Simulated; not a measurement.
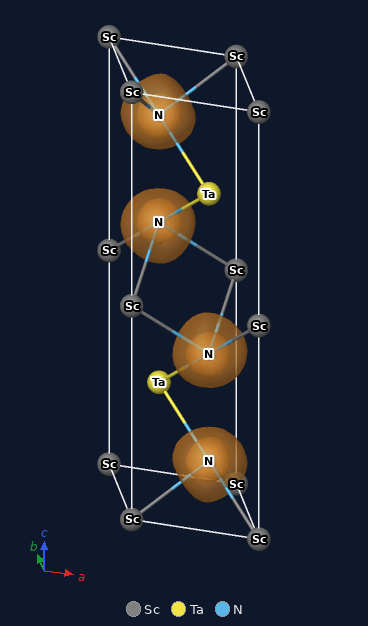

Figure 1: ScTaN2. Isosurface of the electron localisation function at 0.75 (orange), seen at an oblique angle. Only the valence region is drawn (cores and ρ < 0.01 e/Å³ removed). Sticks mark near contacts.

Space group P6₃/mmc; a structure taken from a database or generated by program, which may or may not match a known phase.

All numbers below come from an electronic-structure code, DFT PBE, scalar-relativistic, plane waves, PAW.

Core electrons are frozen (PAW), and the valence fields are smoothed inside the atomic spheres.

> What do the ELF domains correspond to?

The surface consists of four regions wrapped around N (the valence shell of each), counted in one cell of 8 atoms. Regions shared between cells count once.

Values along some short contacts:
Sc–N (2.21 Å): the ELF peaks at about 0.80 in the valence shell of N, 0.7 Å from its nucleus, and is about 0.15 at the midpoint: no localised pair shows between them. Ta–N (2.22 Å): the ELF peaks at about 0.80 in the valence shell of N, 0.7 Å from its nucleus, and is about 0.20 at the midpoint (no localised pair shows between them).

> Metal or insulator at this level of theory?

It has no gap at the Fermi level in this calculation; for some compounds with open d or f shells that is a failure of the functional, or of the magnetic order tried, and not a property.

The PBE cell relaxation behind this (8 atoms in its input) took 97 s of wall time on one thread of Arm Neoverse V2, with a peak memory of 0.48 GiB. The command was `dft run input.yaml --threads 1 --pin off --max-ram 2560MiB --backend cpu --events-out ev --progress --plain --runs-dir out`. The host was shared, so the time is rough. The program was a development build.
